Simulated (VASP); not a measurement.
This input was run:

POSCAR:
```
GaN
1.0
    0.0000000000      2.1352350000      2.1352350000
    2.1352350000      0.0000000000      2.1352350000
    2.1352350000      2.1352350000      0.0000000000
Ga N
1 1
Direct
    0.0000000000      0.0000000000      0.0000000000
    0.5000000000      0.5000000000      0.5000000000
```

INCAR.step1:
```
  PREC = Accurate
  ENCUT = 520
  EDIFF = 1E-5
  ISMEAR = 0
  SIGMA = 0.02
  LREAL = False
  LASPH = True
  NELM = 80
  ALGO = Normal
  ISIF = 2
  LWAVE = True
  LCHARG = False
  NBANDS = 16
  GGA = PE
```

INCAR.step2:
```
  PREC = Accurate
  ENCUT = 520
  EDIFF = 1E-6
  ISMEAR = 0
  SIGMA = 0.02
  LREAL = False
  LASPH = True
  NELM = 80
  ALGO = Normal
  ISIF = 2
  LWAVE = False
  LCHARG = False
  METAGGA = MBJ
  NBANDS = 16
  ISTART = 1
```

KPOINTS:
```
regular mesh
0
Gamma
  10 10 10
```

KPOINTS_OPT:
```
path GXWKGLUWLK,UX
15
line-mode
reciprocal
 0.0000000000  0.0000000000  0.0000000000  G
 0.5000000000  0.0000000000  0.5000000000  X

 0.5000000000  0.0000000000  0.5000000000  X
 0.5000000000  0.2500000000  0.7500000000  W

 0.5000000000  0.2500000000  0.7500000000  W
 0.3750000000  0.3750000000  0.7500000000  K

 0.3750000000  0.3750000000  0.7500000000  K
 0.0000000000  0.0000000000  0.0000000000  G

 0.0000000000  0.0000000000  0.0000000000  G
 0.5000000000  0.5000000000  0.5000000000  L

 0.5000000000  0.5000000000  0.5000000000  L
 0.6250000000  0.2500000000  0.6250000000  U

 0.6250000000  0.2500000000  0.6250000000  U
 0.5000000000  0.2500000000  0.7500000000  W

 0.5000000000  0.2500000000  0.7500000000  W
 0.5000000000  0.5000000000  0.5000000000  L

 0.5000000000  0.5000000000  0.5000000000  L
 0.3750000000  0.3750000000  0.7500000000  K

 0.6250000000  0.2500000000  0.6250000000  U
 0.5000000000  0.0000000000  0.5000000000  X
```

System: rocksalt GaN, space group Fm-3m (No. 225), 2 atoms in the primitive cell.

Level of theory: TB-mBJ, VASP PAW PBE potentials, release 64 (Ga_d, N), no spin polarisation, no spin-orbit coupling, 10×10×10 k mesh, 520 eV cutoff; code VASP 6.6.1.

Predict the main features of the band structure. The path is Γ–X–W–K–Γ–L–U–W–L–K|U–X.

A semiconductor. The gap along this path is 2.04 eV and indirect, from the valence-band top between K and Γ to the conduction-band bottom at X; the smallest direct gap is 3.56 eV, at Γ. The direct gaps are 3.56 eV at Γ, 6.33 eV at U and 4.82 eV at X.

The PAW data sets were made with another functional. This is a model potential built to give gaps, with no total energy. The usual form of GaN is wurtzite. The cell was derived from a database entry in an earlier step, so it needn't be the measured one.

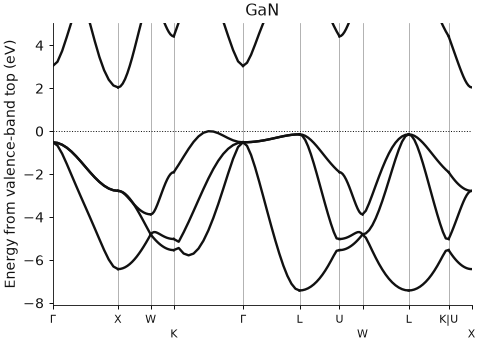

Band structure. Energies are counted from the top of the valence band.

The TB-mBJ band structure behind this (2 atoms in its input) took 79 s of wall time on one MPI rank of Intel Xeon Platinum 8488C (Sapphire Rapids). The command was `mpirun -np 1 vasp_std > vasp.out`. The host was shared, so the time is rough.
